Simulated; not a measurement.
Read the following structure.

```
Sr Hg
1.0
     4.09888    0.00000    0.00000
     0.00000    4.11276    0.00000
    -0.10946    0.00000    4.22322
Sr Hg
1 1
Direct
  0.50000 0.48483 0.50000
  0.00000 0.01517 0.00000
```

Question: Describe what this structure looks like.

Answer: The solid is SrHg. Space group P2 (No. 3), lattice primitive monoclinic. Content of the cell: 1 Sr, 1 Hg (Z = 1). Each Sr atom is coordinated by eight Hg in a cubic arrangement at 3.49 to 3.69 Å. Each Hg atom is coordinated by eight Sr in a cubic arrangement at 3.49 to 3.69 Å. The bonds build a three-dimensional framework.

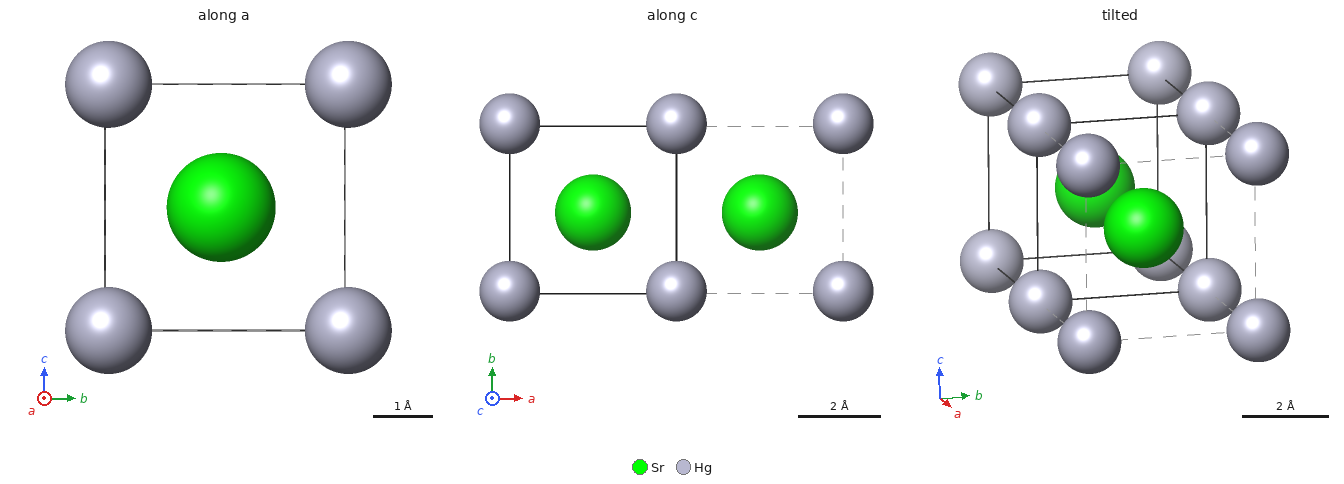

View along the a axis, along the c axis and slightly off an axis, drawn as a spheres-only model. The structure is repeated 2×1×1 times; solid lines mark one conventional unit cell. Colours: strontium green, mercury light grey.

The initial geometry was a structure as deposited in the Crystallography Open Database. The cell was then strained or its atoms displaced on purpose. It was set up as input for a calculation with the program.

Run time: the PBEsol single point behind this (2 atoms in its input) was stopped at its time limit after 1.7 min of wall time on one thread (processor not recorded). Launch command: `dft run input.yaml --threads 1 --pin off --max-ram 1331MiB --backend cpu --events-out ev --progress --plain --runs-dir out`. The program was a development build.
